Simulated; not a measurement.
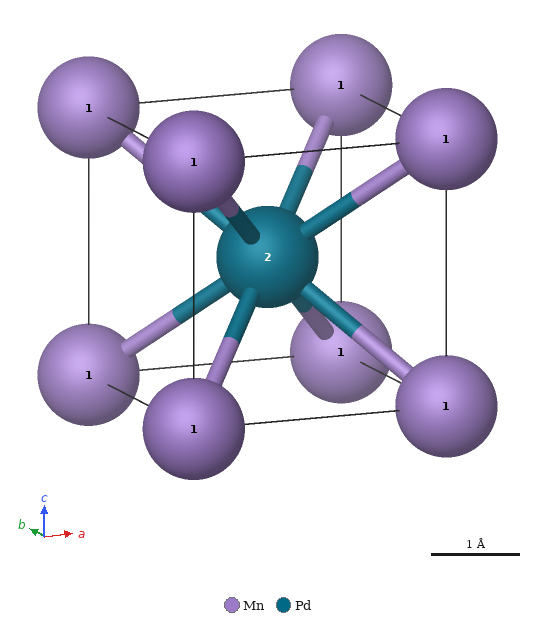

Figure 1. The input geometry (ball-and-stick view of the cell of the calculation, seen slightly off an axis; atoms are numbered from 1 in the order of the input). Near neighbours in the crystal (not all of them lie inside the picture): Mn has 8 Pd at 2.69 Å; Pd has 8 Mn at 2.69 Å.

Single-point calculation, with input and output: MnPd

The run: single-point calculation of MnPd (Pm-3m, 2 atoms in the cell). Method and program: DFT LDA, scalar-relativistic, plane waves, PAW, spin-polarised.

The structure derives from a Materials Project entry. It belongs to a series of runs on one base structure; here: input drawn at random. Figures and captions count atoms from 1; the log counts them from 0 in places.

Input file
```yaml
crystal:
  lattice:
    - [3.11012508, 0.0, 0.0]
    - [0.0, 3.11012508, 0.0]
    - [0.0, 0.0, 3.11012508]
  atoms:
    - { symbol: Mn, position: [0.0, 0.0, 0.0], spin: 4.33 }
    - { symbol: Pd, position: [0.5, 0.5, 0.5], spin: 0.37 }
basis:
  ecutwfc: 420
kpoints:
  mp_grid: { grid: [6, 6, 6] }
hamiltonian:
  xc: pw92
scf:
  occupations: { method: gaussian, width: 0.1 }
  lower_state_search: "off"
output:
  forces: true
  stress: true
  eigenvalues: true
  populations: true
magnetization:
  spin_polarized: true
```

Run on 1 thread of an x86-64 CPU, shared host.

Launch command:
```bash
dft run input.yaml --threads 1 --pin off --max-ram 1331MiB --backend cpu --events-out ev --progress --plain --runs-dir out
```

What the program printed
```
Engine: dft, x86_64-unknown-linux-gnu
Pseudopotentials: kind: paw
Pseudopotential: Mn, paw, valence charge 15, recommended cutoff 420 eV (normal), Mn.paw
Pseudopotential: Pd, paw, valence charge 18, recommended cutoff 420 eV (normal), Pd.paw
Functional definition: SPW92
  exchange = slater_x
  correlation = pw_c
Crystal: 2 atoms, lattice volume = 30.084 Å³
Basis set: ecut = 420 eV, 619 PW (Γ)
Bands: 23, of which v1, the nominal top of the filled ones, is band 17 counted from 1 (16 counted from 0)
Symmetry: 48 space group operations
Space group: Pm-3m (ITA 221), of the structure as read, at distance tolerance 3.1e-5 Å
Magnetic group: BNS 221.92 (UNI 1594), of the structure as read, at distance tolerance 3.1e-5 Å
k-points: 20 of 216
Non-local potential: Mn, projectors of the file, l = 0: 3, l = 1: 2, l = 2: 3, l = 3: 1
Non-local potential: Pd, projectors of the file, l = 0: 2, l = 1: 2, l = 2: 2, l = 3: 1
PAW form: soft (Blöchl's): semilocal exchange-correlation on the pseudo side does not see the compensation charge
PAW frozen core: Mn, regenerated for the run's functional, and the local potential with it (the file was generated under x = pbe(κ = 0.804, μ = 0.2195149727645171), c = pbe(β = 0.06672455060314922))
PAW frozen core: Pd, regenerated for the run's functional, and the local potential with it (the file was generated under x = pbe(κ = 0.804, μ = 0.2195149727645171), c = pbe(β = 0.06672455060314922))
PAW one-centre angular grid: Mn, 590 points (default); XC on 64 Gauss nodes
PAW one-centre angular grid: Pd, 590 points (default); XC on 64 Gauss nodes
Initial density: superposition of atomic densities (chi_scale 0.1, normalization cell)
Starting moments: Σ|m| = 4.7 μB on 2 of 2 sites
Initial wavefunctions: pseudopotential atomic-orbital guess
Functional: x = slater, c = lda
SCF iter   1: F=—  HF=-10692.037088 eV  |F-HF|=—  |Δ(HF+E_count)|=         —  Δρ=3.39e-1 (↑1.69e-1 ↓3.39e-1)  dr2=9.75e1  dr2_m=4.77e0  M=2.719 μB ∫|m|=2.733 μB  β_m=0.30  ethr=3.10e-3  ⟨swp⟩=4.7  Hψ=3454  notcnv=0
preconditioner: auto → none  [metal: Δε(μ)=0.011 eV  Ē_g=8.332 eV  σ=0.100 eV  W_gap=0.06  n_scr=6 (ndim 8)  ℏωp=27.9 eV  f_vac=0.000  D(μ)=6.05/eV (n_scr^D=92)  sad-step TF]
SCF iter   2: F=—  HF=-10687.338249 eV  |F-HF|=—  |Δ(HF+E_count)|=    4.70e0  Δρ=1.42e-1 (↑1.42e-1 ↓9.41e-2)  dr2=1.33e1  dr2_m=3.25e-1  M=3.863 μB ∫|m|=3.870 μB  β_m=0.30  ethr=3.10e-3  ⟨swp⟩=3.8  Hψ=2398  notcnv=0  defer=37
SCF iter   3: F=—  HF=-10685.497117 eV  |F-HF|=—  |Δ(HF+E_count)|=    1.84e0  Δρ=4.85e-2 (↑2.45e-2 ↓4.85e-2)  dr2=8.06e-1  dr2_m=1.65e-1  M=4.156 μB ∫|m|=4.179 μB  β_m=0.30  ethr=3.10e-3  ⟨swp⟩=3.2  Hψ=2131  notcnv=0  defer=46
SCF iter   4: F=—  HF=-10685.469233 eV  |F-HF|=—  |Δ(HF+E_count)|=   2.79e-2  Δρ=2.88e-2 (↑1.84e-2 ↓2.88e-2)  dr2=8.63e-2  dr2_m=1.24e-1  M=4.217 μB ∫|m|=4.247 μB  β_m=0.30  ethr=2.44e-3  ⟨swp⟩=2.0  Hψ=1403  notcnv=0  defer=46
SCF iter   5: F=—  HF=-10685.504093 eV  |F-HF|=—  |Δ(HF+E_count)|=   3.49e-2  Δρ=1.97e-2 (↑1.97e-2 ↓1.68e-2)  dr2=1.31e-2  dr2_m=8.90e-2  M=4.253 μB ∫|m|=4.288 μB  β_m=0.30  ethr=2.61e-4  ⟨swp⟩=2.0  Hψ=1695  notcnv=0  defer=46
SCF iter   6: F=—  HF=-10685.522242 eV  |F-HF|=—  |Δ(HF+E_count)|=   1.81e-2  Δρ=1.61e-2 (↑1.28e-2 ↓1.61e-2)  dr2=1.39e-2  dr2_m=5.64e-2  M=4.268 μB ∫|m|=4.306 μB  β_m=0.30  ethr=3.96e-5  ⟨swp⟩=2.0  Hψ=1292  notcnv=0  defer=46
SCF iter   7: F=—  HF=-10685.530475 eV  |F-HF|=—  |Δ(HF+E_count)|=   8.23e-3  Δρ=1.22e-2 (↑9.81e-3 ↓1.22e-2)  dr2=4.16e-3  dr2_m=3.30e-2  M=4.283 μB ∫|m|=4.323 μB  β_m=0.30  ethr=3.96e-5  ⟨swp⟩=1.0  Hψ=934  notcnv=0  defer=46
SCF iter   8: F=—  HF=-10685.535323 eV  |F-HF|=—  |Δ(HF+E_count)|=   4.85e-3  Δρ=8.78e-3 (↑8.25e-3 ↓8.78e-3)  dr2=1.24e-4  dr2_m=2.00e-2  M=4.297 μB ∫|m|=4.338 μB  β_m=0.30  ethr=1.26e-5  ⟨swp⟩=1.2  Hψ=948  notcnv=0  defer=46
Mixer restart at iter 8: flushing history
spin-set hold released at iteration 8 (site moments contracting): the magnetisation degrees of freedom join the quasi-Newton model from the next iteration; the mixer history was flushed
SCF iter   9: F=—  HF=-10685.538314 eV  |F-HF|=—  |Δ(HF+E_count)|=   2.99e-3  Δρ=7.07e-3 (↑7.07e-3 ↓6.40e-3)  dr2=2.05e-4  dr2_m=1.25e-2  M=4.307 μB ∫|m|=4.350 μB  β_m=0.65  ethr=3.76e-7  ⟨swp⟩=2.0  Hψ=1376  notcnv=0  defer=46
SCF iter  10: F=—  HF=-10685.559176 eV  |F-HF|=—  |Δ(HF+E_count)|=   2.09e-2  Δρ=1.02e-2 (↑1.00e-2 ↓1.02e-2)  dr2=1.43e-1  dr2_m=1.37e-3  M=4.308 μB ∫|m|=4.355 μB  β_m=0.33  ethr=3.76e-7  ⟨swp⟩=3.1  Hψ=2068  notcnv=0  defer=46  recentre
SCF iter  11: F=—  HF=-10685.542341 eV  |F-HF|=—  |Δ(HF+E_count)|=   1.68e-2  Δρ=1.20e-3 (↑1.12e-3 ↓1.20e-3)  dr2=2.29e-5  dr2_m=3.62e-4  M=4.333 μB ∫|m|=4.378 μB  β_m=0.43  ethr=3.76e-7  ⟨swp⟩=2.6  Hψ=2172  notcnv=0  defer=46
SCF iter  12: F=—  HF=-10685.542433 eV  |F-HF|=—  |Δ(HF+E_count)|=   9.19e-5  Δρ=2.96e-4 (↑2.96e-4 ↓1.79e-4)  dr2=9.40e-6  dr2_m=1.29e-5  M=4.338 μB ∫|m|=4.383 μB  β_m=0.53  ethr=6.95e-8  ⟨swp⟩=2.2  Hψ=1414  notcnv=0  defer=46
SCF iter  13: F=—  HF=-10685.542443 eV  |F-HF|=—  |Δ(HF+E_count)|=   1.02e-5  Δρ=1.44e-4 (↑1.06e-4 ↓1.44e-4)  dr2=1.79e-5  dr2_m=9.22e-7  M=4.339 μB ∫|m|=4.384 μB  β_m=0.48  ethr=2.85e-8  ⟨swp⟩=2.1  Hψ=1471  notcnv=0  defer=46
SCF iter  14: F=—  HF=-10685.542441 eV  |F-HF|=—  |Δ(HF+E_count)|=   1.70e-6  Δρ=2.57e-5 (↑1.96e-5 ↓2.57e-5)  dr2=3.87e-8  dr2_m=1.29e-7  M=4.339 μB ∫|m|=4.385 μB  β_m=0.67  ethr=3.03e-10  ⟨swp⟩=6.5  Hψ=4230  notcnv=0
SCF iter  15: F=-10685.542441 eV  HF=-10685.542441 eV  |F-HF|=8.96e-9  |Δ(HF+E_count)|=   1.20e-7  Δρ=8.10e-6 (↑8.10e-6 ↓7.84e-6)  dr2=8.35e-9  dr2_m=1.59e-8  M=4.340 μB ∫|m|=4.385 μB  ethr=1.17e-10  ⟨swp⟩=3.5  Hψ=2493  notcnv=0
SCF 1 converged in 15 iterations: F = -10685.542441 eV  dr2 = 8.35e-9
  greatest PAW one-centre occupation: 1.003 electrons in one spin orbital (limit 2), on the Mn atom at site 0 (counted from 0), in its partial waves of l = 1
```

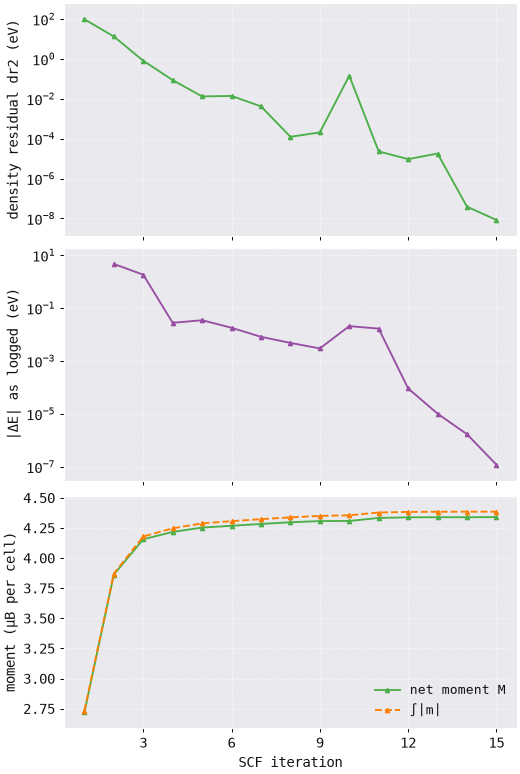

Figure 2. Convergence of the self-consistent field: density residual dr2, size of the energy change and magnetic moment against the SCF iteration. The residual comes down, with one marked jump up, by a factor of about 700, at step 10. The net moment goes from 2.7 to 4.3 μB per cell.

```
SCF converged after 15 iterations
Magnetization: 4.3397 μB (18.6699 up, 14.3301 down)
Absolute magnetization: 4.3848 μB (∫|ρ↑−ρ↓|, with the PAW one-centre terms)
Spin contamination: 0.1081 ħ² per cell (⟨S²⟩ above its minimum at these occupations)
Per-site moments (μB) at R_I (Å): [(3.85282280983879, 1.1110470228936828), (0.3384100879726475, 1.1110470228936828)]
Free energy (F): -10685.542441 eV
Harris-Foulkes:  -10685.542441 eV  (|F-HF|=8.96e-9)
Internal energy: -10685.532620 eV  (E = F + TS)
E sigma→0 (E₀):  -10685.537531 eV
Entropy (-TS):   -0.009821 eV (-4.911 meV/atom)
Fermi energy:    16.715162 eV
--- Per-component energies (eV) ---
  E_band       = -406.896234
  E_kinetic    = 813.945199
  E_local      = -3733.124505  (includes V_loc(G=0)·N_el)
  E_nonlocal   = 474.717917
  E_hartree    = 1513.836763
  E_xc         = -278.760038
  E_vxc        = -354.262595  (∫ρ·V_xc dr)
  E_paw        = -4868.766782  (= ΣΔE_a)
  E_vpaw       = -635.851152  (= ΣTr[D̂ρ^β])
  E_aug_tail   = 0.000193  (compensation charges beyond the density's cutoff)
  E_ewald      = -4608.446054
  E_core_change = 1.064687  (= ΣΔE_core)
  E_smearing   = -0.009821  (= −TS)
  E_closure    = -0.000000  (closes the sum)
  Σ components = -10685.542441   (vs F -10685.542441, Δ=0.00e0)
--- Forces (eV/Å), atoms counted from 1 ---
  atom   1  Mn    -0.00000000    -0.00000000    -0.00000000
  atom   2  Pd     0.00000000     0.00000000     0.00000000
  max |Σ_I F_I| component: 3.94e-30 eV/Å
--- Stress (GPa, compression-positive) ---
      -10.871820      -0.000000       0.000000
        0.000000     -10.871820       0.000000
        0.000000       0.000000     -10.871820
  P = ⅓ Tr σ = -10.8718 GPa (-108.718 kbar)
--- Band table (eV; the first three rows and the last of 40) ---
  k-point 0 ↑: bands = ["-67.7626", "-63.5379", "-33.5342", "-33.5342", "-33.5342", "-32.6020", "-32.6020", "-32.6020", "8.8150", "11.5592", "11.5592", "13.6819", "13.6819", "13.6819", "15.2129", "15.2129", "16.1683", "16.1683", "16.1683", "24.4096", "24.4096", "24.4096", "31.1143"]
  k-point 1 ↑: bands = ["-67.7617", "-63.5374", "-33.5449", "-33.5297", "-33.5297", "-32.6148", "-32.6050", "-32.6050", "9.3072", "11.7687", "11.8103", "13.6725", "13.6725", "13.8314", "14.9649", "15.3077", "15.7275", "15.7275", "15.9920", "22.1072", "25.4245", "25.4245", "30.9521"]
  k-point 2 ↑: bands = ["-67.7599", "-63.5364", "-33.5663", "-33.5205", "-33.5205", "-32.6405", "-32.6112", "-32.6112", "10.6073", "12.2951", "12.3380", "13.7079", "13.7079", "14.2428", "14.3157", "14.9338", "14.9338", "15.5270", "15.5796", "18.7218", "27.9017", "27.9017", "30.5911"]
  k-point 19 ↓: bands = ["-67.4732", "-59.4766", "-33.2872", "-33.2872", "-33.2872", "-28.7070", "-28.7070", "-28.7070", "12.7269", "12.7269", "12.7269", "15.6705", "15.6705", "15.9911", "15.9911", "15.9911", "19.1896", "19.1896", "24.9827", "25.1044", "25.2275", "25.2275", "25.2275"]
--- Löwdin populations: 2 sites ---
  site symbol       q [e]    m [muB]
     0     Mn     14.9586     4.0702
     1     Pd     17.4051     0.3379
  spilling = 0.019281 (of n_electrons = 33.000000)
```

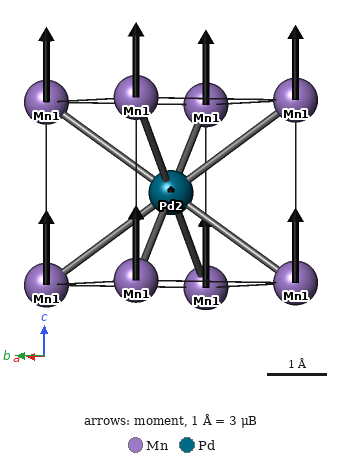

Figure 3. Magnetic moments of the sites as black arrows (ball-and-stick view of the cell of the calculation, seen at an oblique angle; atoms are numbered from 1 in the order of the input); small moments hardly show. The run is collinear, so the axis drawn is arbitrary. Site moments: Mn1 (3.85 μB); Pd2 (0.34 μB). They are counted near the atoms and needn't add up to the moment of the cell.

Results in brief

```tsv
quantity	value
outcome	converged
space group (tolerance 0.01 Å)	Pm-3m (221)
electrons treated	33
free energy	−10685.5424 eV
Fermi energy	16.715 eV
gap on the k-point mesh	none (metallic)
net moment of the cell	4.34 μB
integrated absolute moment	4.38 μB
pressure	−10.87 GPa
largest force (length of the vector)	under 0.001 eV/Å
wall time	6.9 s
peak memory	0.31 GiB
```

The cell is under a tension of 10.9 GPa at this level, so it is not at its equilibrium volume.
